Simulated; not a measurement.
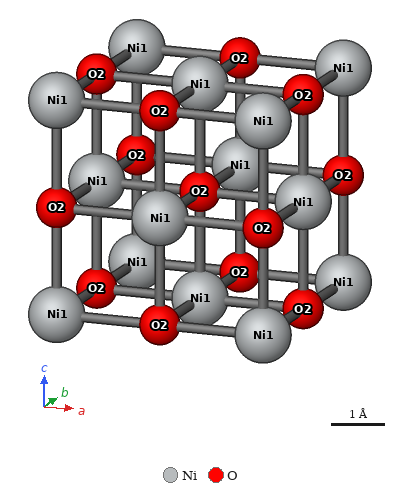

Fig. 1: The structure as given in the input (ball-and-stick view of the cell 4 times as large as that of the calculation, set on its symmetry axes, seen slightly off an axis; atoms are numbered from 1 in the order of the input). An atom can appear more than once, as a periodic image. Near neighbours in the periodic cell (some may lie outside the picture): Ni has 6 O at 2.09 Å; O has 6 Ni at 2.09 Å.

## Density-of-states calculation of NiO (part 1 of 2)

NiO (Fm-3m, 2 atoms in the cell), computed with DFT r2SCAN0, scalar-relativistic, plane waves, PAW, spin-polarised.

The structure derives from an entry of the Crystallography Open Database. Figures and captions count atoms from 1; the log counts them from 0 in places.

What the program printed:
```
Warning: output.stress: scf.convergence.dr2_threshold = 1e-7 eV (the SCF's general default) is looser than the 2e-10 eV advised for a printed stress (1e-10 eV for each atom of the cell: 2). What an SCF threshold leaves in a stress goes as its square root, and in the free energy as the threshold itself, and one threshold admits the most on a small cell: of the crystals measured, under no hybrid functional and no lock of the moments, on runs that ended without the residual-converged pass, on stresses that held no estimate of that error, the worst erred by over 100 MPa in a component at 1e-7 eV an atom and by under 5 at 1e-10. Set scf.convergence.dr2_threshold to 2e-10 eV or tighter. The threshold is an SCF's pass mark: one that does not reach it within its budget of iterations ends unconverged, or closes short of it on a stop that the run arms, and scf.convergence.dr2_threshold's page says what that costs each kind of run
Warning: output.stress: scf.exx.energy_threshold = 1e-6 eV is looser than the 2e-8 eV advised for a stress under a hybrid functional (1e-8 eV for each atom of the cell: 2). Every SCF of the exchange loop can meet its threshold on dr2 while the loop round them stops early: no threshold on dr2 bounds what that leaves in the stress. Set scf.exx.energy_threshold to 2e-8 eV or tighter. The threshold is the loop's pass mark: a loop that does not reach it within its budget of cycles ends unconverged, and scf.exx.energy_threshold's page has the law
checkpoint.read: the saved state has a plane-wave cutoff of 420 eV and this run 500 eV. It starts from the saved density, and keeps saved orbitals only where an evaluate: run saved them
Warning: checkpoint.read: basis.xc_grid differs: saved 2, current 4 (points along each axis for each point of the dense box; where the key is left out runs that use forces, runs that use the stress, dielectric runs by a finite field, finite-displacement phonons, runs of phonons.displacement_patterns under a GGA or a meta-GGA, phonons by method: dfpt, dielectric runs by the response, runs on support functions, runs on PAW files under a meta-GGA or a hybrid on one, runs at kind: all_electron or under a hybrid on a GGA, runs under a text's formulas of a gradient, and runs on PAW files that evaluate rPW86 or Becke's exchange or LYP's correlation can take a finer level, which can go by the root key accuracy; a number is taken as typed: the saved number, typed, holds this deck to the state's level, where the deck is accepted there); the SCF iterates at this deck's level from the saved density; a trajectory continued from that state goes on on another energy surface; basis.xc_grid: 2, typed and accepted, keeps it on the saved one
Warning: checkpoint.read: hamiltonian.xc differs: saved pbe, current r2scan0; the SCF iterates under this deck's functional from the saved state
Warning: checkpoint.read: the saved state's DFT+U term is not this run's: `term`: saved present, current none. As far as this difference goes, the run starts from the state without its orbitals and occupation matrices. It converges under its own deck, and can end on the saved state's solution where another lies lower in energy: compare its result with that of a run that reads no state
scf.n_extra_bands = 10 over 12 filled bands (N_el = 24.0): the run solves 22 bands
Engine: dft, x86_64-unknown-linux-gnu
Pseudopotentials: kind: paw
Pseudopotential: Ni, paw, valence charge 18, recommended cutoff 500 eV (meta_gga), Ni.paw
Pseudopotential: O, paw, valence charge 6, recommended cutoff 500 eV (meta_gga), O.paw
Functional definition: r2SCAN0
  parameter a = 0.25
  parameter k0 = 0.174
  parameter k1 = 0.065
  parameter a1 = 4.9479
  exchange = (1 - a)*r2scan_x(k0 = k0, k1 = k1, a1 = a1) + a*exact_x
  correlation = r2scan_c
Crystal: 2 atoms, lattice volume = 18.293 Å³
Basis set: ecut = 500 eV, 459 PW (Γ), exchange–correlation on 96×96×96 points (64 copies of the dense FFT grid, shifted against one another)
Bands: 22, of which v1, the nominal top of the filled ones, is band 12 counted from 1 (11 counted from 0)
Symmetry: 48 space group operations
Space group: Fm-3m (ITA 225), of the structure as read, at distance tolerance 2.6e-5 Å
Magnetic group: BNS 225.116 (UNI 1618), of the structure as read, at distance tolerance 2.6e-5 Å
k-points: 16 of 216
Non-local potential: Ni, projectors of the file, l = 0: 3, l = 1: 2, l = 2: 3, l = 3: 1
Non-local potential: O, projectors of the file, l = 0: 2, l = 1: 2, l = 2: 1
PAW form: soft (Blöchl's): semilocal exchange-correlation on the pseudo side does not see the compensation charge
PAW frozen core: Ni, regenerated for the run's functional, and the local potential with it (the file was generated under x = pbe(κ = 0.804, μ = 0.2195149727645171), c = pbe(β = 0.06672455060314922))
PAW frozen core: O, regenerated for the run's functional, and the local potential with it (the file was generated under x = pbe(κ = 0.804, μ = 0.2195149727645171), c = pbe(β = 0.06672455060314922))
PAW one-centre angular grid: Ni, 590 points (default); XC on 160 Gauss nodes
PAW one-centre angular grid: O, 302 points (default); XC on 160 Gauss nodes
Initial density: read from a saved state, or passed on in memory by an earlier SCF of this step, an earlier step, the calling program or the single point that the run made first
Starting moments: Σ|m| = 1.89 μB on 1 of 2 sites; this step starts from the density that it was given
Initial wavefunctions: pseudopotential atomic-orbital guess
Functional: x = 0.75 r2scan + 0.25 exact, c = r2scan; τ floored in thin density (d = 2e-4 eV/Å³)
Frozen-core exchange: fock
iter 1 solved again at ethr=3.69e-4 eV; its pass at ethr=1.00e-1 eV (dr2=8.85e-2 eV) is discarded
SCF iter   1: F=—  HF=-6411.492837 eV  |F-HF|=—  |Δ(HF+E_count)|=         —  Δρ=2.03e-2 (↑2.03e-2 ↓1.26e-2)  dr2=9.82e-2  dr2_τ=3.37e-2  dr2_m=6.92e-3  M=2.000 μB ∫|m|=2.026 μB  β_m=0.30  ethr=3.69e-4  ⟨swp⟩=3.7  Hψ=2957  notcnv=0
preconditioner: auto → none  [insulator: Δε(μ)=4.403 eV  Ē_g=28.184 eV  σ=0.050 eV  W_gap=1.00  n_scr=8 (ndim 8)  ℏωp=34.7 eV  f_vac=0.000  D(μ)=0.00/eV (n_scr^D=0)]
SCF iter   2: F=—  HF=-6411.594215 eV  |F-HF|=—  |Δ(HF+E_count)|=   1.01e-1  Δρ=1.24e-2 (↑1.24e-2 ↓7.22e-3)  dr2=2.94e-2  dr2_τ=6.66e-4  dr2_m=7.42e-3  M=2.000 μB ∫|m|=2.032 μB  β_m=0.41  ethr=3.69e-4  ⟨swp⟩=3.3  Hψ=1665  notcnv=0  defer=1
SCF iter   3: F=—  HF=-6411.596893 eV  |F-HF|=—  |Δ(HF+E_count)|=   2.68e-3  Δρ=6.38e-3 (↑6.38e-3 ↓4.98e-3)  dr2=4.29e-3  dr2_τ=2.43e-4  dr2_m=3.11e-3  M=2.000 μB ∫|m|=2.033 μB  β_m=0.56  ethr=1.16e-4  ⟨swp⟩=3.4  Hψ=1497  notcnv=0  defer=2
SCF iter   4: F=—  HF=-6411.598655 eV  |F-HF|=—  |Δ(HF+E_count)|=   1.76e-3  Δρ=2.84e-3 (↑2.84e-3 ↓1.80e-3)  dr2=1.71e-3  dr2_τ=2.59e-5  dr2_m=2.26e-4  M=2.000 μB ∫|m|=2.034 μB  β_m=0.66  ethr=1.74e-5  ⟨swp⟩=3.1  Hψ=1508  notcnv=0
iter 5 solved again at ethr=3.60e-7 eV; its pass at ethr=6.94e-6 eV (dr2=8.63e-5 eV) is discarded
SCF iter   5: F=—  HF=-6411.598278 eV  |F-HF|=—  |Δ(HF+E_count)|=   3.77e-4  Δρ=5.63e-4 (↑5.63e-4 ↓5.36e-4)  dr2=9.72e-5  dr2_τ=2.08e-6  dr2_m=4.67e-6  M=2.000 μB ∫|m|=2.036 μB  β_m=0.65  ethr=3.60e-7  ⟨swp⟩=3.0  Hψ=2636  notcnv=0
SCF iter   6: F=-6411.598256 eV  HF=-6411.598259 eV  |F-HF|=3.62e-6  |Δ(HF+E_count)|=   1.89e-5  Δρ=2.52e-4 (↑2.52e-4 ↓1.33e-4)  dr2=5.91e-6  dr2_τ=2.66e-7  dr2_m=3.85e-6  M=2.000 μB ∫|m|=2.036 μB  ethr=3.60e-7  ⟨swp⟩=2.1  Hψ=1096  notcnv=0  defer=1
SCF 1 stopped early in 6 iterations: F = -6411.598256 eV  dr2 = 5.91e-6
  greatest PAW one-centre occupation: 1.005 electrons in one spin orbital (limit 2), on the Ni atom at site 0 (counted from 0), in its partial waves of l = 1
hybrid outer 1: dexx = +5.881e-2 eV, tail = 1.75e-4 eV
Initial density: handed on by an earlier stage of this run
Initial wavefunctions: those handed on with the density
Frozen-core exchange: fock
SCF iter   1: F=—  HF=-6411.598055 eV  |F-HF|=—  |Δ(HF+E_count)|=         —  Δρ=1.69e-4 (↑3.78e-5 ↓1.69e-4)  dr2=6.45e-6  dr2_τ=2.04e-7  dr2_m=1.16e-6  M=2.000 μB ∫|m|=2.036 μB  β_m=0.30  ethr=3.64e-6  ⟨swp⟩=3.2  Hψ=1506  notcnv=0
preconditioner: auto → none  [insulator: Δε(μ)=4.835 eV  Ē_g=28.102 eV  σ=0.050 eV  W_gap=1.00  n_scr=8 (ndim 8)  ℏωp=34.7 eV  f_vac=0.000  D(μ)=0.00/eV (n_scr^D=0)]
SCF iter   2: F=—  HF=-6411.598061 eV  |F-HF|=—  |Δ(HF+E_count)|=   6.24e-6  Δρ=1.38e-4 (↑5.92e-5 ↓1.38e-4)  dr2=1.83e-6  dr2_τ=6.12e-8  dr2_m=1.44e-6  M=2.000 μB ∫|m|=2.037 μB  β_m=0.44  ethr=2.21e-8  ⟨swp⟩=4.1  Hψ=1641  notcnv=0
SCF iter   3: F=—  HF=-6411.598062 eV  |F-HF|=—  |Δ(HF+E_count)|=   1.06e-6  Δρ=9.03e-5 (↑9.03e-5 ↓3.06e-5)  dr2=6.24e-7  dr2_τ=4.10e-8  dr2_m=5.09e-7  M=2.000 μB ∫|m|=2.037 μB  β_m=0.56  ethr=7.43e-9  ⟨swp⟩=3.3  Hψ=1259  notcnv=0  defer=1
SCF iter   4: F=—  HF=-6411.598062 eV  |F-HF|=—  |Δ(HF+E_count)|=   7.35e-8  Δρ=6.01e-5 (↑2.65e-5 ↓6.01e-5)  dr2=2.66e-7  dr2_τ=1.92e-8  dr2_m=3.02e-7  M=2.000 μB ∫|m|=2.037 μB  β_m=0.62  ethr=2.41e-9  ⟨swp⟩=3.1  Hψ=1294  notcnv=0  defer=1
SCF iter   5: F=—  HF=-6411.598062 eV  |F-HF|=—  |Δ(HF+E_count)|=   1.50e-7  Δρ=2.15e-5 (↑1.29e-5 ↓2.15e-5)  dr2=6.51e-8  dr2_τ=9.25e-10  dr2_m=2.43e-8  M=2.000 μB ∫|m|=2.037 μB  β_m=0.53  ethr=1.10e-9  ⟨swp⟩=3.1  Hψ=1250  notcnv=0  defer=1
SCF iter   6: F=-6411.598062 eV  HF=-6411.598062 eV  |F-HF|=5.36e-9  |Δ(HF+E_count)|=   1.34e-8  Δρ=7.77e-6 (↑6.74e-7 ↓7.77e-6)  dr2=7.33e-9  dr2_τ=2.30e-10  dr2_m=2.43e-9  M=2.000 μB ∫|m|=2.037 μB  ethr=2.63e-10  ⟨swp⟩=3.1  Hψ=1536  notcnv=0  defer=1
SCF 2 converged in 6 iterations: F = -6411.598062 eV  dr2 = 7.33e-9
  Residual-converged pass: ⟨swp⟩=2.9  Hψ=1316  notcnv=0  max |occ|·‖R‖ = 2.4e-6 eV (tolerance 2.4e-6 eV)  dr2=7.48e-9  dr2_τ=2.35e-10  dr2_m=2.49e-9  dr2_onsite=2.07e-9  max |Δocc| = 0.0e0
hybrid outer 2: dexx = +6.116e-6 eV, tail = 1.12e-7 eV, Δε = 5.81e-3 eV (about 2.04e-4 eV left of the loop's levels)
Frozen-core exchange: fock
SCF iter   1: F=—  HF=-6411.598062 eV  |F-HF|=—  |Δ(HF+E_count)|=         —  Δρ=7.00e-6 (↑1.74e-6 ↓7.00e-6)  dr2=3.52e-9  dr2_τ=1.70e-10  dr2_m=2.73e-9  M=2.000 μB ∫|m|=2.037 μB  β_m=0.30  ethr=2.33e-9  ⟨swp⟩=4.2  Hψ=1572  notcnv=0
preconditioner: auto → none  [insulator: Δε(μ)=4.837 eV  Ē_g=28.101 eV  σ=0.050 eV  W_gap=1.00  n_scr=8 (ndim 8)  ℏωp=34.7 eV  f_vac=0.000  D(μ)=0.00/eV (n_scr^D=0)]
SCF iter   2: F=-6411.598062 eV  HF=-6411.598062 eV  |F-HF|=5.15e-10  |Δ(HF+E_count)|=   3.26e-9  Δρ=4.39e-6 (↑2.84e-6 ↓4.39e-6)  dr2=9.28e-10  dr2_τ=5.20e-11  dr2_m=1.85e-9  M=2.000 μB ∫|m|=2.037 μB  ethr=1.24e-11  ⟨swp⟩=3.6  Hψ=1442  notcnv=0  defer=1
SCF 3 converged in 2 iterations: F = -6411.598062 eV  dr2 = 9.28e-10
  Residual-converged pass: ⟨swp⟩=2.6  Hψ=1176  notcnv=0  max |occ|·‖R‖ = 2.4e-6 eV (tolerance 2.4e-6 eV)  dr2=9.33e-10  dr2_τ=5.21e-11  dr2_m=1.85e-9  dr2_onsite=1.11e-9  max |Δocc| = 0.0e0
```

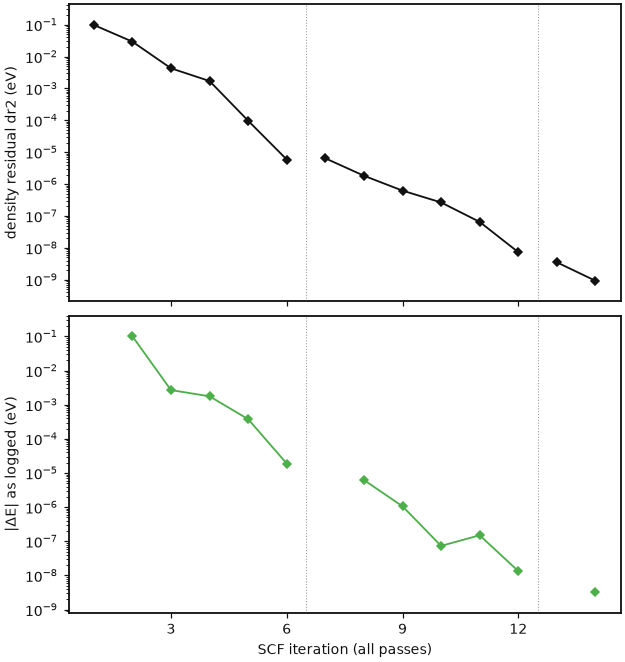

Fig. 2: Convergence of the self-consistent field: density residual dr2 and size of the energy change against the SCF iteration. Each stretch between dotted lines is one SCF of the hybrid functional between two exact rebuilds of the exchange operator by the outer loop. Early passes are stopped at a loose threshold. The passes take 6, 6 and 2 iterations.

```
hybrid outer 3: dexx = +3.395e-9 eV, tail = 7.93e-9 eV, Δε = 1.62e-4 eV (about 7.05e-5 eV left of the loop's levels), ΔF = 9.68e-29 eV/Å (tail inf)
this state was not tested for a lower state beside it, because the functional holds exact exchange (a hybrid, or Hartree-Fock), whose exchange loop this test does not read (fock_operator); the stability check (scf.self_checks: high) cannot read this state: a pseudopotential is PAW: the check reads norm-conserving sets alone
hybrid SCF converged: 3 outer / 14 inner (+0 warm-up), last move |dexx| = 3.39e-9 eV, tail = 7.93e-9 eV
Magnetization: 2.0000 μB (13.0000 up, 11.0000 down)
Absolute magnetization: 2.0346 μB (∫|ρ↑−ρ↓|, with the PAW one-centre terms)
Spin contamination: 0.0032 ħ² per cell (⟨S²⟩ above its minimum at these occupations)
Per-site moments (μB) at R_I (Å): [(1.7599450089582769, 0.8626651739475), (0.21166526667942243, 0.8626651739475)]
Free energy (F): -6411.598062 eV
Frozen-core exchange: fock
Harris-Foulkes:  -6411.598062 eV  (|F-HF|=5.15e-10)
Internal energy: -6411.598062 eV  (E = F + TS)
E sigma→0 (E₀):  -6411.598062 eV
Fermi energy:    14.495542 eV
```

The r2SCAN0 single point behind this (2 atoms in its input) took 11 s of wall time on 4 threads of Intel Xeon 6975P-C (Granite Rapids), with a peak memory of 0.93 GiB. The command was `dft run input.yaml --threads 4 --pin off --max-ram 8192MiB --backend cpu --events-out ev --progress --plain --runs-dir out`. The host was shared, so the time is rough. The program was a development build.
